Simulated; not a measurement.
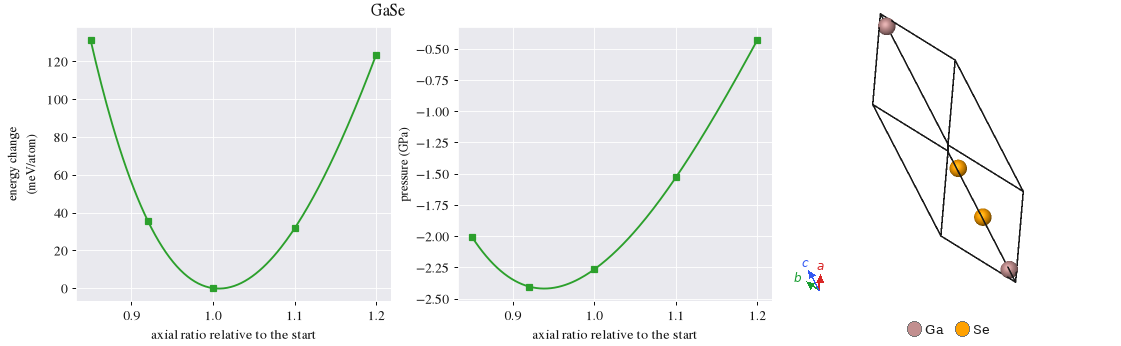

The figure shows the energy change and pressure against relative axial ratio for GaSe, space group R3m (No. 160). The cell is drawn beside the plot.

Structure:
```xyz
4
Lattice="1.8871 1.0895 8.7047 -1.8871 1.0895 8.7047 0.0000 -2.1790 8.7047" Properties=species:S:1:pos:R:3 pbc="T T T"
Ga    0.0000    0.0000   24.8916
Ga    0.0000    0.0000    1.2133
Se    0.0000    0.0000    6.3282
Se    0.0000    0.0000   11.0730
```

Computed with an electronic-structure code: deformation of a crystal at fixed volume, lengths along the axis scaled against those across it, fractional coordinates fixed, by plane-wave density functional theory with PAW datasets, free energies less that of the undisturbed cell, pressure positive in compression; scalar-relativistic. Level: LDA, no spin polarisation.

wave cutoff 420 eV; k mesh 9×9×9; occupations Gaussian; smearing width 0.05 eV; k shift (0, 0, 0) (mesh steps); start as given; path axial; axis direction (0, 0, 1) (Cartesian unit vector).

> Where is the energy change lowest, and are there other minima?

The lowest computed point is at relative axial ratio 1.00 (0 meV/atom), and no other minimum shows among the points.

> What does the pressure do across the range?

It goes from −2.004 GPa at relative axial ratio 0.85 to −0.428 GPa at 1.20, not monotonically, with a low of −2.403 GPa at 0.92.

Caveats: odd k mesh can miss points on the zone edge; reference crystal is not relaxed; the atomic fractions, and in a volume scan the shape, are frozen while scaling, which makes layered, chain and framework solids too stiff.

The computed values:

| axial ratio relative to the start | energy change (meV/atom) | pressure (GPa) |
| --- | --- | --- |
| 0.85 | 131 | −2.004 |
| 0.92 | 36 | −2.403 |
| 1.00 | 0 | −2.266 |
| 1.10 | 32 | −1.530 |
| 1.20 | 124 | −0.428 |

Time and hardware: 5 of the runs behind this (LDA single point; inputs of 4 atoms) took 18 to 22 s of wall time each (median 20 s), on one thread (processor not recorded). The program was a development build.
